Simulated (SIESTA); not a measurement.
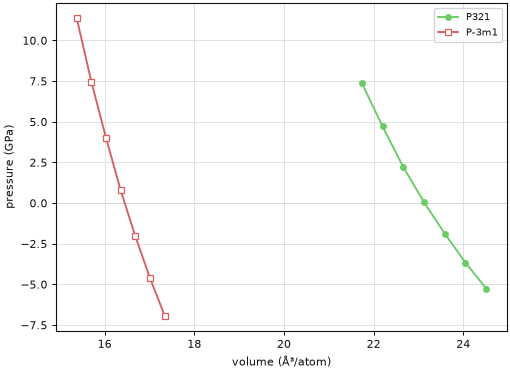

The figure shows the pressure against volume, with one curve for each structure, for La₂O₃.

How it was computed, with SIESTA 5.4.2: DFT in numerical atomic orbitals with pseudopotentials, no spin polarisation; energies at scaled volumes of the given cell, shape and fractions fixed, counted from the fit's minimum, third-order Birch-Murnaghan fit. Level: LDA.

- occupations: Fermi–Dirac
- smearing width: 0.05 eV
- potentials: PseudoDojo 0.4 standard, converted to PSML, two zetas on semicore shells

Settings that differ: P321: k mesh 4×4×6; P-3m1: k mesh 6×6×4.

Q: Order the curves by fitted equilibrium volume, smallest first.

A: P-3m1 16.445, P321 23.134 Å³/atom.

Q: Order the curves by fitted bulk modulus, smallest first.

A: P321 103.2, P-3m1 146.9 GPa.

Q: For P321: what does the pressure do across the range?

A: It falls from 7.38 GPa at volume 21.74 Å³/atom to −5.26 GPa at 24.51 Å³/atom, and changes sign near 23.14 Å³/atom.

Keep in mind: mulliken charges mean little with such far-reaching orbitals; potentials made for another functional; the atomic fractions, and in a volume scan the shape, are frozen while scaling, which makes layered, chain and framework solids too stiff.

Time and hardware: of two timed runs behind this (LDA equation of state; inputs of 5 atoms), the shorter needed 18 min of wall time and the longer 39 min, on one thread of AMD EPYC 7R43 (Zen 3) or Intel Xeon at 2.5 GHz (Skylake/Cascade Lake). The hosts were shared with other jobs.
